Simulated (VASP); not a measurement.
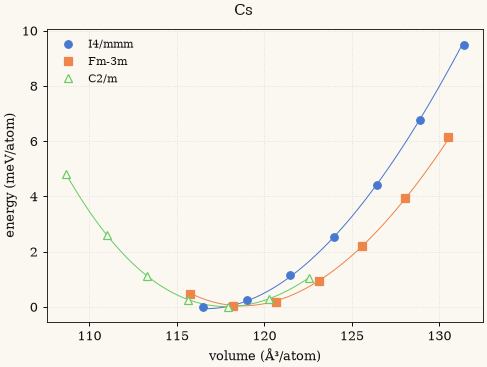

The picture above shows the energy against volume, with one curve for each structure, for Cs. Each energy curve has its own zero, so the curves don't rank the structures.

How it was computed, with VASP 6.6.1: plane-wave DFT, no spin polarisation; energies at scaled volumes of the given cell, shape and fractions fixed, counted from the fit's minimum, third-order Birch-Murnaghan fit. Level: PBE.

```tsv
setting	value
occupations	Fermi–Dirac
smearing width	0.05 eV
potentials	VASP PAW PBE potentials, recommended
wave cutoff	520 eV
```

Settings that differ: I4/mmm: k mesh 7×7×7; Fm-3m: k mesh 6×6×6; C2/m: k mesh 6×6×6.

The numbers behind the figure:

I4/mmm:
```json
{"volume (Å³/atom)": "116.5", "energy (meV/atom)": "0.00"}
{"volume (Å³/atom)": "119.0", "energy (meV/atom)": "0.27"}
{"volume (Å³/atom)": "121.5", "energy (meV/atom)": "1.14"}
{"volume (Å³/atom)": "123.9", "energy (meV/atom)": "2.54"}
{"volume (Å³/atom)": "126.4", "energy (meV/atom)": "4.43"}
{"volume (Å³/atom)": "128.9", "energy (meV/atom)": "6.76"}
{"volume (Å³/atom)": "131.4", "energy (meV/atom)": "9.49"}
```

Fm-3m:
```json
{"volume (Å³/atom)": "115.7", "energy (meV/atom)": "0.48"}
{"volume (Å³/atom)": "118.2", "energy (meV/atom)": "0.02"}
{"volume (Å³/atom)": "120.6", "energy (meV/atom)": "0.18"}
{"volume (Å³/atom)": "123.1", "energy (meV/atom)": "0.93"}
{"volume (Å³/atom)": "125.6", "energy (meV/atom)": "2.19"}
{"volume (Å³/atom)": "128.0", "energy (meV/atom)": "3.95"}
{"volume (Å³/atom)": "130.5", "energy (meV/atom)": "6.14"}
```

C2/m:
```json
{"volume (Å³/atom)": "108.7", "energy (meV/atom)": "4.83"}
{"volume (Å³/atom)": "111.0", "energy (meV/atom)": "2.62"}
{"volume (Å³/atom)": "113.3", "energy (meV/atom)": "1.11"}
{"volume (Å³/atom)": "115.6", "energy (meV/atom)": "0.26"}
{"volume (Å³/atom)": "117.9", "energy (meV/atom)": "0.00"}
{"volume (Å³/atom)": "120.2", "energy (meV/atom)": "0.28"}
{"volume (Å³/atom)": "122.6", "energy (meV/atom)": "1.06"}
```

Limits of the calculation: the fit and the printed pressures may not fully agree, or the minimum may lie near the end of the range (I4/mmm); the atomic fractions, and in a volume scan the shape, are frozen while scaling, which makes layered, chain and framework solids too stiff.

Wall time of the runs: PBE equation of state (21 runs), 15 s to 10 min each; PBE single point (3 runs), 20 to 89 s each. They ran on one MPI rank of various AMD EPYC and Intel Xeon processors. Launch command: `mpirun -np 1 vasp_std > vasp.out`. This isn't a like-for-like benchmark. The hosts were shared with other jobs.
